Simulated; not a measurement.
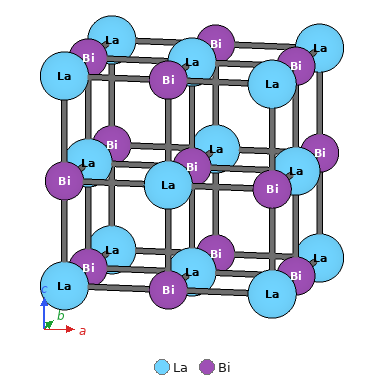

System: LaBi, space group Fm-3m (No. 225). The picture shows the conventional cell.

Structure:
```
La Bi
1.0
     0.00000    3.28250    3.28250
     3.28250    0.00000    3.28250
     3.28250    3.28250    0.00000
La Bi
1 1
Direct
  0.00000 0.00000 0.00000
  0.50000 0.50000 0.50000
```

Computed with an electronic-structure code: periodic Kohn-Sham DFT of a crystal at fixed atoms, scaled to the stated factor times the given cell; pressure positive in compression. Level: PBE, no spin-orbit coupling.

method frozen-core PAW; relativity scalar; k mesh 10×10×10; occupations Fermi–Dirac; smearing width 0.03 eV; wave cutoff 420 eV; PAW set soft_2.

V(given) is 35.37 Å³/atom.

Predict the pressure against V/V(given). The V/V(given) takes the values 0.941, 0.980, 1.000, 1.020, 1.060.

The pressure falls from 6.193 GPa at V/V(given) 0.941 to −0.683 GPa at 1.060, and changes sign near 1.045. The volume at zero pressure from a fit of the pressures is 36.9 Å³/atom. The bulk modulus from that fit is 47.2 GPa.

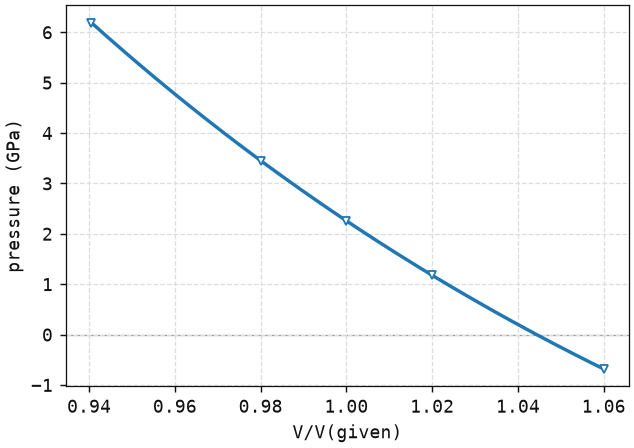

Limits of the calculation: no spin-orbit coupling on heavy atoms.

Cost: 5 timed runs behind this (inputs of 2 atoms) needed 5.4 to 14 s of wall time each (median 5.7 s), on one thread (processor not recorded). The program was a development build.
